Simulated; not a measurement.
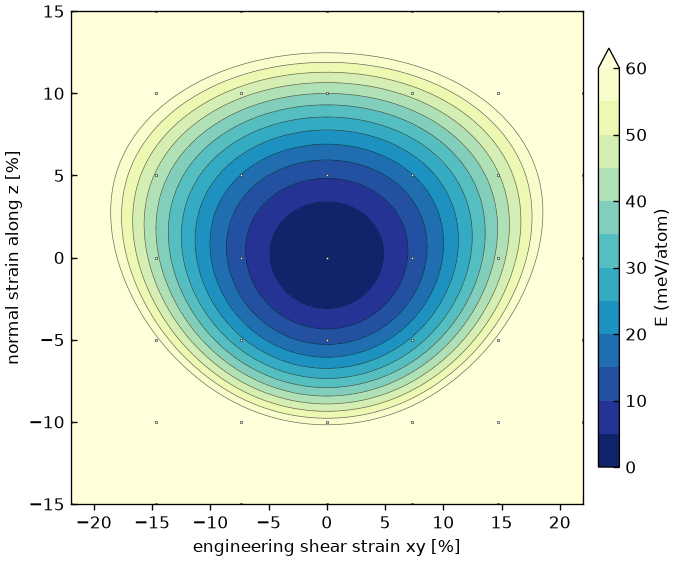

Ti (Im-3m, No. 229; 1 atom in the cell). The energy is mapped over two homogeneous strains (x, y and z along the cube axes). Coordinates scanned: (1) engineering shear strain xy; (2) normal strain along z. Nothing is relaxed (symmetry fixes all fractional coordinates). The scan uses a 7 × 7 grid; 28 points were computed and 21 follow by symmetry. Points are written as (first, second). All energies are given in meV/atom relative to the lowest grid point. Level of theory: DFT PBE, scalar-relativistic, plane waves, PAW. Settings: cutoff 520 eV, k-mesh 20×20×20, gaussian smearing 0.15 eV, no spin polarisation.

Drawn: filled contours, dots at the grid points, one colour for all values above the top of the scale. Between grid points the surface is interpolated.

Question: Where is the minimum, and how stiff is the crystal against these two strains (in GPa)?

Answer: The interpolated minimum is at 0.0 % and 0.0 %. Divided by the cell volume of 17.2 Å³, the second derivatives of the energy there are about 40 GPa along the first strain and 90 GPa along the second, with a cross term of about 0 GPa (clamped ions). Round the minimum the two coordinates are nearly uncoupled.

PAW datasets: the set soft_1.

Cost: the run behind this needed 13 min on one thread of Arm Neoverse N1. Command: `dft run input.yaml --threads 1 --pin off --max-ram 2048MiB --backend cpu --events-out ev --progress --plain --runs-dir out`. The host was shared, so the time is rough. The program was a development build.
